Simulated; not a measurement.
**Geometry relaxation, with input and output: Al15BP16 (charge −1) (part 1 of 3)**

- system: Al15BP16 (defect cell, 32 atoms in the cell, total charge −1)
- method: DFT PBE, scalar-relativistic, plane waves, PAW, spin-polarised

The structure derives from a Materials Project entry. It belongs to a series of runs on one base structure; here: B on a Al site (a), charge -1, atoms relaxed at the host's cell.

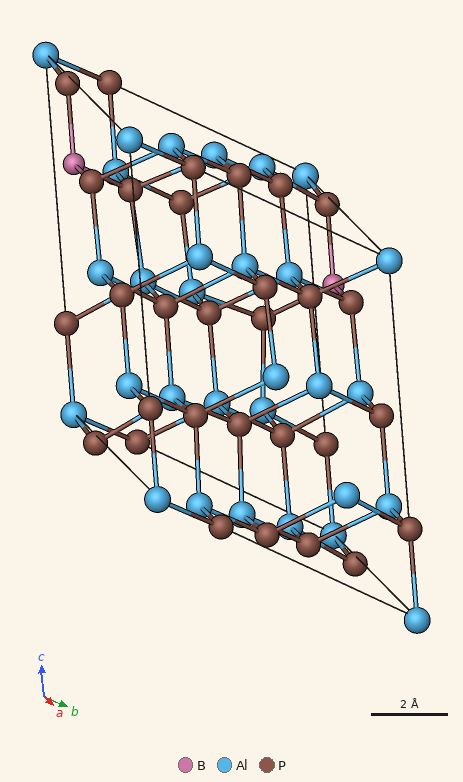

The structure as given in the input (ball-and-stick view of the cell of the calculation, seen slightly off an axis). An atom can appear more than once, as a periodic image. Near neighbours in the periodic cell (some may lie outside the picture): B has 4 P at 2.07 to 2.13 Å; Al has 4 P at 2.38 to 2.46 Å; P has 3 Al at 2.41 to 2.46 Å and 1 B at 2.07 to 2.13 Å; P has 4 Al at 2.38 to 2.42 Å.

Input:
```yaml
crystal:
  lattice:
    - [5.5073398859, 5.5073398859, -5.5073398859]
    - [-5.5073398859, -5.5073398859, -5.5073398859]
    - [-5.5073398859, 5.5073398859, 5.5073398859]
  atoms:
    - { symbol: B, position: [0.2526263386, 0.0020096813, 0.7505440362], spin: 0.2 }
    - { symbol: Al, position: [0.4938913295, 0.753855422, 0.7505563253] }
    - { symbol: Al, position: [0.7505326955, 0.5003057025, 0.7505777056] }
    - { symbol: Al, position: [0.7505364215, 0.0003116717, 0.2505761127] }
    - { symbol: Al, position: [0.0040702065, 1.0002782702, -0.006090937] }
    - { symbol: Al, position: [0.2505288256, 0.7538380482, -0.0060897044] }
    - { symbol: Al, position: [0.4969586028, 0.4900929755, -0.0030046401] }
    - { symbol: Al, position: [0.7403410031, 0.2467217045, -0.0030137429] }
    - { symbol: Al, position: [0.0040762311, 0.2436464958, 0.7505526084] }
    - { symbol: Al, position: [0.4938901437, 0.0002867859, 0.5041028813] }
    - { symbol: Al, position: [0.7607303757, 0.7569064981, 0.5071775941] }
    - { symbol: Al, position: [0.0071510188, 0.7569231029, 0.2607280693] }
    - { symbol: Al, position: [0.2505362261, 0.5003153537, 0.2505820738] }
    - { symbol: Al, position: [0.4969686627, 0.2467416708, 0.240358619] }
    - { symbol: Al, position: [0.0071469013, 0.5104776449, 0.5071883677] }
    - { symbol: Al, position: [0.2505308088, 0.2436478821, 0.5040924911] }
    - { symbol: P, position: [0.2527310442, 1.0019445448, -0.0260599387], spin: 0.2 }
    - { symbol: P, position: [0.4990376224, 0.7450647915, -0.000940085] }
    - { symbol: P, position: [0.7542418777, 0.5040044085, 0.0057867213] }
    - { symbol: P, position: [0.7467983542, 0.0002730474, 0.5020590174] }
    - { symbol: P, position: [0.0020258726, 1.0002907176, 0.246819962] }
    - { symbol: P, position: [0.2505233212, 0.7517978882, 0.2468226252] }
    - { symbol: P, position: [0.5057587395, 0.5040275822, 0.2542867024] }
    - { symbol: P, position: [0.7542510086, 0.2555279997, 0.2542728222] }
    - { symbol: P, position: [-0.0046934423, 0.2487918788, -0.0009400959] }
    - { symbol: P, position: [0.4691614572, 1.0002619547, 0.7515179192], spin: 0.2 }
    - { symbol: P, position: [0.7467894102, 0.7517916008, 0.7505404055] }
    - { symbol: P, position: [0.0332876085, 0.7794109417, 0.5307932844], spin: 0.2 }
    - { symbol: P, position: [0.2505205731, 0.4965659042, 0.5020676446] }
    - { symbol: P, position: [0.4990397475, 0.2487965601, 0.4953305172] }
    - { symbol: P, position: [0.0020281829, 0.4965550769, 0.7505543437] }
    - { symbol: P, position: [0.2498824941, 0.2206359149, 0.7512915597], spin: 0.2 }
  host:
    lattice:
      - [0.0, 2.7536699429, 2.7536699429]
      - [2.7536699429, 0.0, 2.7536699429]
      - [2.7536699429, 2.7536699429, 0.0]
    atoms:
      - { symbol: Al, position: [0.0, 0.0, 0.0] }
      - { symbol: P, position: [0.75, 0.75, 0.75] }
total_charge: -1
basis:
  ecutwfc: 420
  xc_grid: 2
kpoints:
  mp_grid: { grid: [2, 2, 2], shift: [0.5, 0.5, 0.5] }
hamiltonian:
  xc: pbe
scf:
  occupations: { method: gaussian, width: 0.01 }
output:
  forces: true
  stress: false
  eigenvalues: true
  populations: true
  charged_corrections:
    defect_position: [0.25, 0.0, 0.75]
    epsilon: [[10.3826, 0.0, 0.0], [0.0, 10.3826, 0.0], [0.0, 0.0, 10.3826]]
  write_density: true
  write_potential: true
  elf: true
  volumetric_format: npy
magnetization:
  spin_polarized: true
relax:
  adjacent_minimum: "off"
  f_tol: 0.025
  max_steps: 45
```

Machine: 4 threads of AMD EPYC (Zen 5), 32 GiB of memory available, shared host.

Launch command:
```bash
dft run input.yaml --threads 4 --pin off --max-ram 10240MiB --backend cpu --events-out ev --progress --plain --runs-dir out
```

Log:
```
Engine: dft, x86_64-unknown-linux-gnu
Pseudopotentials: kind: paw
Pseudopotential: B, paw, valence charge 3, recommended cutoff 420 eV (normal), B.paw
Pseudopotential: Al, paw, valence charge 3, recommended cutoff 420 eV (normal), Al.paw
Pseudopotential: P, paw, valence charge 5, recommended cutoff 420 eV (normal), P.paw
Functional definition: PBE
  parameter kappa = 0.804
  parameter beta = 0.06672455060314922
  exchange = pbe_x(kappa = kappa, mu = beta*pi^2/3)
  correlation = pbe_c(beta = beta)
Crystal: 32 atoms, lattice volume = 668.168 Å³
Basis set: ecut = 420 eV, 13067 PW (Γ), exchange–correlation on 128×128×128 points (8 copies of the dense FFT grid, shifted against one another)
Bands: 97, of which v1, the nominal top of the filled ones, is band 65 counted from 1 (64 counted from 0)
Symmetry: 1 space group operations
Space group: P1 (ITA 1), of the structure as read, at distance tolerance 8.7e-5 Å
Magnetic group: BNS 1.1 (UNI 1), of the structure as read, at distance tolerance 8.7e-5 Å
k-points: 4 of 8 (time reversal used)
Non-local potential: B, projectors of the file, l = 0: 2, l = 1: 2, l = 2: 1
Non-local potential: Al, projectors of the file, l = 0: 2, l = 1: 2, l = 2: 1
Non-local potential: P, projectors of the file, l = 0: 2, l = 1: 2, l = 2: 2
PAW form: soft (Blöchl's): semilocal exchange-correlation on the pseudo side does not see the compensation charge
PAW one-centre angular grid: B, 110 points (default); XC on 64 Gauss nodes
PAW one-centre angular grid: Al, 110 points (default); XC on 64 Gauss nodes
PAW one-centre angular grid: P, 110 points (default); XC on 64 Gauss nodes
Initial density: superposition of atomic densities (chi_scale 0.1, normalization cell)
Starting moments: Σ|m| = 1 μB on 5 of 32 sites
Initial wavefunctions: pseudopotential atomic-orbital guess
Functional: x = pbe(κ = 0.804, μ = 0.2195149727645171), c = pbe(β = 0.06672455060314922)
SCF iter   1: F=—  HF=-20325.448435 eV  |F-HF|=—  |Δ(HF+E_count)|=         —  Δρ=2.24e-2 (↑2.15e-2 ↓2.24e-2)  dr2=1.73e1  dr2_m=2.44e-2  M=0.500 μB ∫|m|=0.510 μB  β_m=0.30  ethr=3.10e-3  ⟨swp⟩=10.8  Hψ=4732  notcnv=0  defer=10
preconditioner: auto → Resta (q_TF=auto, 2.074 Å⁻¹)  ε∞=4.6  [insulator: Δε(μ)=0.026 eV  Ē_g=8.638 eV  σ=0.010 eV  W_gap=0.61  n_scr=86 (ndim 8)  ℏωp=16.3 eV  f_vac=0.000  D(μ)=38.32/eV (n_scr^D=368)  ε∞_Penn≈4.6]
spin=Collinear: Resta preconditioning applied to the charge; magnetization (m = ρ↑ − ρ↓) channel mixes plain (no charge-response kernel on spin).
SCF iter   2: F=—  HF=-20322.910052 eV  |F-HF|=—  |Δ(HF+E_count)|=    2.54e0  Δρ=1.60e-2 (↑1.53e-2 ↓1.60e-2)  dr2=7.98e0  dr2_m=1.33e-2  M=0.500 μB ∫|m|=0.507 μB  β_m=0.30  ethr=3.10e-3  ⟨swp⟩=3.0  Hψ=1420  notcnv=0  defer=198
SCF iter   3: F=—  HF=-20321.047582 eV  |F-HF|=—  |Δ(HF+E_count)|=    1.86e0  Δρ=4.53e-3 (↑4.53e-3 ↓4.50e-3)  dr2=4.43e-1  dr2_m=7.31e-3  M=0.500 μB ∫|m|=0.506 μB  β_m=0.30  ethr=3.10e-3  ⟨swp⟩=3.0  Hψ=1178  notcnv=0  defer=198
SCF iter   4: F=—  HF=-20321.017629 eV  |F-HF|=—  |Δ(HF+E_count)|=   3.00e-2  Δρ=1.37e-3 (↑1.28e-3 ↓1.37e-3)  dr2=3.05e-2  dr2_m=3.96e-3  M=0.500 μB ∫|m|=0.505 μB  β_m=0.30  ethr=3.43e-4  ⟨swp⟩=2.5  Hψ=1126  notcnv=0  defer=216
SCF iter   5: F=—  HF=-20321.034821 eV  |F-HF|=—  |Δ(HF+E_count)|=   1.72e-2  Δρ=8.55e-4 (↑8.11e-4 ↓8.55e-4)  dr2=8.74e-3  dr2_m=2.20e-3  M=0.500 μB ∫|m|=0.506 μB  β_m=0.30  ethr=2.37e-5  ⟨swp⟩=2.5  Hψ=1195  notcnv=0  defer=216
SCF iter   6: F=—  HF=-20321.043519 eV  |F-HF|=—  |Δ(HF+E_count)|=   8.70e-3  Δρ=5.26e-4 (↑5.26e-4 ↓5.05e-4)  dr2=1.70e-3  dr2_m=1.24e-3  M=0.500 μB ∫|m|=0.507 μB  β_m=0.30  ethr=6.78e-6  ⟨swp⟩=2.9  Hψ=1017  notcnv=0  defer=216
SCF iter   7: F=—  HF=-20321.046689 eV  |F-HF|=—  |Δ(HF+E_count)|=   3.17e-3  Δρ=3.70e-4 (↑3.43e-4 ↓3.70e-4)  dr2=3.00e-4  dr2_m=7.00e-4  M=0.500 μB ∫|m|=0.509 μB  β_m=0.30  ethr=1.32e-6  ⟨swp⟩=2.0  Hψ=1120  notcnv=0  defer=216
Mixer restart at iter 7: flushing history
spin-set hold released at iteration 7 (site moments contracting): the magnetisation degrees of freedom join the quasi-Newton model from the next iteration; the mixer history was flushed
SCF iter   8: F=—  HF=-20321.047308 eV  |F-HF|=—  |Δ(HF+E_count)|=   6.19e-4  Δρ=2.78e-4 (↑2.59e-4 ↓2.78e-4)  dr2=1.50e-4  dr2_m=4.00e-4  M=0.500 μB ∫|m|=0.510 μB  β_m=0.65  ethr=2.32e-7  ⟨swp⟩=2.0  Hψ=906  notcnv=0  defer=216
SCF iter   9: F=—  HF=-20321.048239 eV  |F-HF|=—  |Δ(HF+E_count)|=   9.31e-4  Δρ=2.65e-5 (↑2.65e-5 ↓2.42e-5)  dr2=2.09e-6  dr2_m=3.56e-6  M=0.500 μB ∫|m|=0.517 μB  β_m=0.77  ethr=1.17e-7  ⟨swp⟩=3.0  Hψ=1405  notcnv=0  defer=216
SCF iter  10: F=—  HF=-20321.048255 eV  |F-HF|=—  |Δ(HF+E_count)|=   1.64e-5  Δρ=6.78e-6 (↑6.78e-6 ↓6.73e-6)  dr2=2.27e-7  dr2_m=2.48e-7  M=0.500 μB ∫|m|=0.519 μB  β_m=0.89  ethr=1.62e-9  ⟨swp⟩=25.1  Hψ=8617  notcnv=0
SCF iter  11: F=-20321.048257 eV  HF=-20321.048257 eV  |F-HF|=1.53e-8  |Δ(HF+E_count)|=   1.23e-6  Δρ=1.01e-6 (↑1.01e-6 ↓8.93e-7)  dr2=3.97e-8  dr2_m=1.84e-9  M=0.500 μB ∫|m|=0.519 μB  ethr=1.76e-10  ⟨swp⟩=11.4  Hψ=5422  notcnv=0
SCF 1 converged in 11 iterations: F = -20321.048257 eV  dr2 = 3.97e-8
  greatest PAW one-centre occupation: 0.782 electrons in one spin orbital (limit 2), on the P atom at site 24 (counted from 0), in its partial waves of l = 0
relax step   1: F+E_penalty+E_count = -20321.04825654 eV  Δ(F+E_penalty+E_count) = +0.000e0 eV  max|allowed force component| = 3.156e-1 eV/Å  Δτ_max = 0.0000 Å  (11 SCF iters, dr2 threshold 1.56e-5 eV, accepted)
Initial density: handed on by an earlier stage of this run
Starting moments: Σ|m| = 1 μB on 5 of 32 sites; this step starts from the density that it was given
Initial wavefunctions: those handed on with the density
iter 1 solved again at ethr=3.99e-6 eV; its pass at ethr=3.10e-3 eV (dr2=5.15e-3 eV) is discarded
SCF iter   1: F=—  HF=-20321.063634 eV  |F-HF|=—  |Δ(HF+E_count)|=         —  Δρ=4.40e-4 (↑4.26e-4 ↓4.40e-4)  dr2=5.70e-3  dr2_m=1.90e-5  M=0.500 μB ∫|m|=0.520 μB  β_m=0.30  ethr=3.99e-6  ⟨swp⟩=3.8  Hψ=2810  notcnv=0  defer=216
preconditioner: auto → Resta (q_TF=auto, 2.074 Å⁻¹)  ε∞=4.8  [insulator: Δε(μ)=0.055 eV  Ē_g=8.367 eV  σ=0.010 eV  W_gap=0.66  n_scr=86 (ndim 8)  ℏωp=16.3 eV  f_vac=0.000  D(μ)=38.56/eV (n_scr^D=380)  ε∞_Penn≈4.8]
spin=Collinear: Resta preconditioning applied to the charge; magnetization (m = ρ↑ − ρ↓) channel mixes plain (no charge-response kernel on spin).
SCF iter   2: F=—  HF=-20321.063015 eV  |F-HF|=—  |Δ(HF+E_count)|=   6.18e-4  Δρ=3.16e-4 (↑3.05e-4 ↓3.16e-4)  dr2=2.66e-3  dr2_m=1.06e-5  M=0.500 μB ∫|m|=0.520 μB  β_m=0.63  ethr=3.99e-6  ⟨swp⟩=1.0  Hψ=560  notcnv=0  defer=216
SCF iter   3: F=—  HF=-20321.062664 eV  |F-HF|=—  |Δ(HF+E_count)|=   3.51e-4  Δρ=4.45e-5 (↑4.45e-5 ↓4.06e-5)  dr2=5.99e-5  dr2_m=5.18e-7  M=0.500 μB ∫|m|=0.520 μB  β_m=0.74  ethr=2.06e-6  ⟨swp⟩=2.0  Hψ=959  notcnv=0  defer=216
iter 4 did not close the SCF: its close was put off for a magnetic moment that had not settled (scf_convergence_deferred on its scf_iter line)
SCF iter   4: F=-20321.062662 eV  HF=-20321.062663 eV  |F-HF|=9.73e-7  |Δ(HF+E_count)|=   1.62e-6  Δρ=1.40e-5 (↑1.22e-5 ↓1.40e-5)  dr2=5.61e-6  dr2_m=8.48e-8  M=0.500 μB ∫|m|=0.520 μB  β_m=0.75  ethr=4.83e-9  ⟨swp⟩=23.5  Hψ=8857  notcnv=0
iter 5 did not close the SCF: its close was put off for a magnetic moment that had not settled (scf_convergence_deferred on its scf_iter line)
SCF iter   5: F=-20321.062663 eV  HF=-20321.062663 eV  |F-HF|=1.67e-7  |Δ(HF+E_count)|=   6.38e-7  Δρ=4.18e-6 (↑3.01e-6 ↓4.18e-6)  dr2=3.40e-7  dr2_m=1.59e-8  M=0.500 μB ∫|m|=0.520 μB  β_m=0.88  ethr=4.35e-9  ⟨swp⟩=9.5  Hψ=5206  notcnv=0
SCF iter   6: F=-20321.062664 eV  HF=-20321.062664 eV  |F-HF|=5.86e-9  |Δ(HF+E_count)|=   2.60e-7  Δρ=1.34e-6 (↑9.95e-7 ↓1.34e-6)  dr2=4.49e-8  dr2_m=2.15e-9  M=0.500 μB ∫|m|=0.520 μB  ethr=2.64e-10  ⟨swp⟩=8.6  Hψ=5122  notcnv=0
SCF 2 converged in 6 iterations: F = -20321.062664 eV  dr2 = 4.49e-8
  greatest PAW one-centre occupation: 0.782 electrons in one spin orbital (limit 2), on the P atom at site 29 (counted from 0), in its partial waves of l = 0
relax step   2: F+E_penalty+E_count = -20321.06266353 eV  Δ(F+E_penalty+E_count) = -1.441e-2 eV  max|allowed force component| = 1.505e-1 eV/Å  Δτ_max = 0.0322 Å  (6 SCF iters, dr2 threshold 6.23e-6 eV, accepted)
SCF iter   1: F=—  HF=-20321.066811 eV  |F-HF|=—  |Δ(HF+E_count)|=         —  Δρ=2.69e-4 (↑2.47e-4 ↓2.69e-4)  dr2=2.21e-3  dr2_m=4.01e-6  M=0.500 μB ∫|m|=0.520 μB  β_m=0.30  ethr=1.36e-5  ⟨swp⟩=4.0  Hψ=1822  notcnv=0  defer=216
preconditioner: auto → Resta (q_TF=auto, 2.074 Å⁻¹)  ε∞=4.8  [insulator: Δε(μ)=0.056 eV  Ē_g=8.366 eV  σ=0.010 eV  W_gap=0.66  n_scr=86 (ndim 8)  ℏωp=16.3 eV  f_vac=0.000  D(μ)=38.56/eV (n_scr^D=380)  ε∞_Penn≈4.8]
spin=Collinear: Resta preconditioning applied to the charge; magnetization (m = ρ↑ − ρ↓) channel mixes plain (no charge-response kernel on spin).
SCF iter   2: F=—  HF=-20321.066482 eV  |F-HF|=—  |Δ(HF+E_count)|=   3.29e-4  Δρ=1.89e-4 (↑1.73e-4 ↓1.89e-4)  dr2=9.83e-4  dr2_m=2.24e-6  M=0.500 μB ∫|m|=0.520 μB  β_m=0.61  ethr=1.72e-6  ⟨swp⟩=1.2  Hψ=970  notcnv=0  defer=216
SCF iter   3: F=—  HF=-20321.066471 eV  |F-HF|=—  |Δ(HF+E_count)|=   1.11e-5  Δρ=2.72e-5 (↑2.72e-5 ↓2.59e-5)  dr2=2.30e-5  dr2_m=1.43e-7  M=0.500 μB ∫|m|=0.520 μB  β_m=0.70  ethr=7.62e-7  ⟨swp⟩=2.0  Hψ=1075  notcnv=0  defer=216
SCF iter   4: F=—  HF=-20321.066470 eV  |F-HF|=—  |Δ(HF+E_count)|=   1.38e-6  Δρ=1.03e-5 (↑9.20e-6 ↓1.03e-5)  dr2=2.52e-6  dr2_m=2.95e-8  M=0.500 μB ∫|m|=0.520 μB  β_m=0.77  ethr=1.78e-8  ⟨swp⟩=2.1  Hψ=1034  notcnv=0  defer=216
iter 5 did not close the SCF: its close was put off for a magnetic moment that had not settled (scf_convergence_deferred on its scf_iter line)
SCF iter   5: F=-20321.066470 eV  HF=-20321.066470 eV  |F-HF|=3.35e-8  |Δ(HF+E_count)|=   4.07e-7  Δρ=2.03e-6 (↑1.79e-6 ↓2.03e-6)  dr2=1.26e-7  dr2_m=2.58e-9  M=0.500 μB ∫|m|=0.520 μB  β_m=0.85  ethr=1.10e-9  ⟨swp⟩=20.5  Hψ=7283  notcnv=0
SCF iter   6: F=-20321.066470 eV  HF=-20321.066470 eV  |F-HF|=3.79e-9  |Δ(HF+E_count)|=   6.58e-8  Δρ=6.94e-7 (↑6.15e-7 ↓6.94e-7)  dr2=1.50e-8  dr2_m=3.55e-10  M=0.500 μB ∫|m|=0.520 μB  ethr=9.80e-11  ⟨swp⟩=7.4  Hψ=4233  notcnv=0
SCF 3 converged in 6 iterations: F = -20321.066470 eV  dr2 = 1.50e-8
relax step   3: F+E_penalty+E_count = -20321.06646999 eV  Δ(F+E_penalty+E_count) = -3.806e-3 eV  max|allowed force component| = 2.919e-3 eV/Å  Δτ_max = 0.0202 Å  (6 SCF iters, dr2 threshold 1.42e-6 eV, accepted)
iter 1 solved again at ethr=1.17e-11 eV; its pass at ethr=3.10e-3 eV (dr2=1.51e-8 eV) is discarded
SCF iter   1: F=—  HF=-20321.066470 eV  |F-HF|=—  |Δ(HF+E_count)|=         —  Δρ=6.93e-7 (↑6.15e-7 ↓6.93e-7)  dr2=1.50e-8  dr2_m=3.55e-10  M=0.500 μB ∫|m|=0.520 μB  β_m=0.30  ethr=1.17e-11  ⟨swp⟩=1.0  Hψ=1856  notcnv=0
preconditioner: auto → Resta (q_TF=auto, 2.074 Å⁻¹)  ε∞=4.8  [insulator: Δε(μ)=0.057 eV  Ē_g=8.365 eV  σ=0.010 eV  W_gap=0.67  n_scr=86 (ndim 8)  ℏωp=16.3 eV  f_vac=0.000  D(μ)=38.57/eV (n_scr^D=380)  ε∞_Penn≈4.8]
spin=Collinear: Resta preconditioning applied to the charge; magnetization (m = ρ↑ − ρ↓) channel mixes plain (no charge-response kernel on spin).
iter 2 did not close the SCF: its close was put off for a magnetic moment that had not settled (scf_convergence_deferred on its scf_iter line)
SCF iter   2: F=-20321.066470 eV  HF=-20321.066470 eV  |F-HF|=4.43e-9  |Δ(HF+E_count)|=   2.74e-9  Δρ=5.39e-7 (↑4.56e-7 ↓5.39e-7)  dr2=7.74e-9  dr2_m=2.44e-10  M=0.500 μB ∫|m|=0.520 μB  β_m=0.65  ethr=1.16e-11  ⟨swp⟩=7.6  Hψ=3575  notcnv=0
SCF iter   3: F=-20321.066470 eV  HF=-20321.066470 eV  |F-HF|=5.31e-10  |Δ(HF+E_count)|=   6.48e-9  Δρ=1.64e-7 (↑1.12e-7 ↓1.64e-7)  dr2=6.41e-10  dr2_m=3.08e-11  M=0.500 μB ∫|m|=0.520 μB  ethr=6.00e-12  ⟨swp⟩=6.4  Hψ=3941  notcnv=0
SCF 4 converged in 3 iterations: F = -20321.066470 eV  dr2 = 6.41e-10
relax step   4: F+E_penalty+E_count = -20321.06647000 eV  Δ(F+E_penalty+E_count) = -5.974e-9 eV  max|allowed force component| = 2.924e-3 eV/Å  Δτ_max = 0.0000 Å  (3 SCF iters, accepted)
```

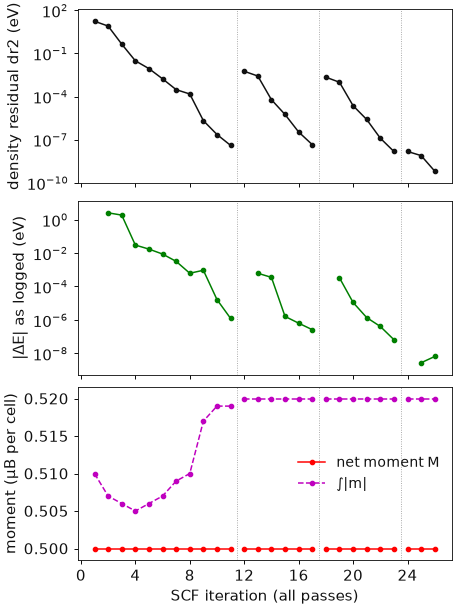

Convergence of the self-consistent field: density residual dr2, size of the energy change and magnetic moment against the SCF iteration. The dotted lines part the SCF passes of the relaxation: geometry steps, rejected trials and re-solves on a re-selected basis. The passes take 11, 6, 6 and 3 iterations. The net moment stays at 0.5 μB per cell.

The PBE relaxation behind this (32 atoms in its input) took 33 s on 4 threads of AMD EPYC 9R45 (Zen 5). The machine was shared, so the time is rough. The program was a development build.
